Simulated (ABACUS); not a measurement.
# A series of single points on SnS

System: SnS (Fm-3m, 2 atoms in the cell).
Method: Kohn-Sham DFT of a periodic cell, PBE, PseudoDojo NC SR 0.4.1 PBE standard, no spin polarisation (ABACUS 3.10.1).

The 7 runs differ only in the geometry, by an even scaling of the cell at fixed fractional positions. The structure derives from an entry of the Crystallography Open Database.

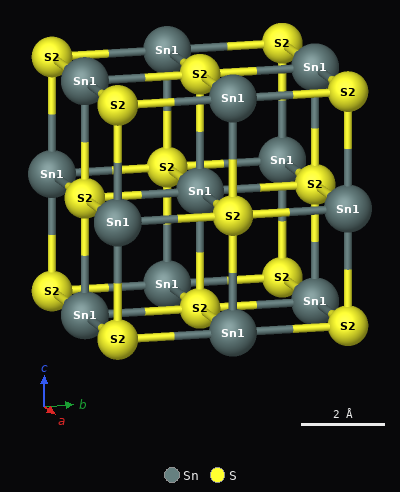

Figure 1. The structure of run 4 (ball-and-stick view of the cell 4 times as large as that of the calculation, set on its symmetry axes, seen slightly off an axis; atoms are numbered from 1 in the order of the input).

### Input of run 4
```
INPUT_PARAMETERS
suffix              SnS
calculation         scf
basis_type          pw
pseudo_dir          ./
symmetry            1
dft_functional      pbe
ecutwfc             73
pseudo_rcut         10
nspin               1
nbands              14
ks_solver           dav
smearing_method     fd
smearing_sigma      0.00367493
scf_thr             1e-08
scf_nmax            100
mixing_type         broyden
mixing_beta         0.7
cal_force           1
cal_stress          1
kpar                4
```

### File STRU of run 4
```
ATOMIC_SPECIES
Sn 118.7100 Sn.upf
S 32.0600 S.upf

LATTICE_CONSTANT
1.8897261246

LATTICE_VECTORS
0.0000000000 2.9000000000 2.9000000000
2.9000000000 0.0000000000 2.9000000000
2.9000000000 2.9000000000 0.0000000000

ATOMIC_POSITIONS
Direct

Sn
0.0
1
0.5000000000 0.5000000000 0.5000000000 1 1 1

S
0.0
1
0.0000000000 0.0000000000 0.0000000000 1 1 1
```

### File KPT of run 4
```
K_POINTS
0
Gamma
8 8 8 0 0 0
```

Command:
```bash
OMP_NUM_THREADS=1 mpirun -np 4 abacus > log
```

Run 2 differs from it as follows:
```diff
-0.0000000000 2.9000000000 2.9000000000
-2.9000000000 0.0000000000 2.9000000000
-2.9000000000 2.9000000000 0.0000000000
+0.0000000000 2.8608060062 2.8608060062
+2.8608060062 0.0000000000 2.8608060062
+2.8608060062 2.8608060062 0.0000000000
```

### Results, with one run withheld

```csv
run,volume per atom (Å³),"free energy per atom, from the lowest run given (meV)",pressure (GPa),gap on the mesh (eV)
1,22.926,32.71,5.53,0.70
2,23.413,?,?,?
3,23.901,8.31,2.58,0.66
4,24.389,2.34,1.33,0.62
5,24.877,0.00,0.19,0.53
6,25.365,0.94,−0.84,0.44
7,25.852,4.86,−1.76,0.35
```

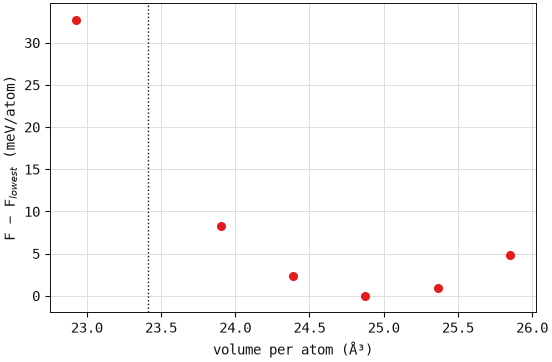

Figure 2. Free energy per atom of the runs given; the dotted line marks run 2.

Fit the runs given and predict run 2.

A cubic polynomial in V^(−2/3) (the Birch–Murnaghan form), fitted to the 6 runs given, misses them by under 0.01 meV per atom. With x = V^(−2/3) − 0.11848 Å⁻², it reads F = 1.3633 + 1991.4 x + 6.9407e+05 x² + 2.8879e+05 x³ (meV per atom). At run 2 it gives 18.31 meV per atom, and the run itself gives 18.30. The slope of the fit gives a pressure −dF/dV of 3.99 GPa there, and the run prints 3.97 GPa. The fit has its minimum at 24.973 Å³ per atom, where V d²F/dV² gives 54.1 GPa: the bulk modulus at this level, since symmetry fixes the shape and the positions. The gap on the mesh goes, without turning, from 0.70 eV in run 1 to 0.35 eV in run 7; run 2 has 0.68 eV. These are gaps of this functional on this mesh, which can miss the band edges; they aren't the measured gap.

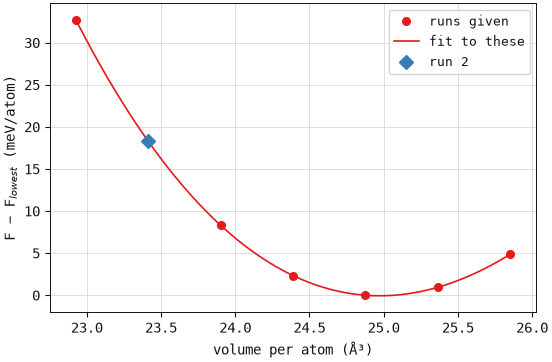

Figure 3. The fit and the withheld run.

### Some lines of the output (run 2)
```
[...]
                             Volume (A^3) = 46.8268
 E_Fermi        0.7016666244         9.5466641882
 E_Fermi        0.7179617463         9.7683706953
 E_Fermi        0.7120131956         9.6874365120
 E_Fermi        0.7137843482         9.7115342792
 E_Fermi        0.7139240285         9.7134347267
 E_Fermi        0.7140740289         9.7154755875
 E_Fermi        0.7140854147         9.7156304989
 E_KS(sigma->0) -179.7467423627      -2445.5798930712
 E_Fermi        0.7140855399         9.7156322017
 final etot is -2445.5799114 eV
 EFERMI = 9.7156322017 eV
 TOTAL-PRESSURE: 39.674052 KBAR
 !FINAL_ETOT_IS -2445.5799114091560114 eV
```

Timing: 7 timed runs behind this (PBE equation of state; inputs of 2 atoms) took 6.1 to 7.7 s of wall time each (median 6.9 s), on 4 MPI ranks of Intel Xeon 6975P-C (Granite Rapids). The hosts were shared with other jobs.
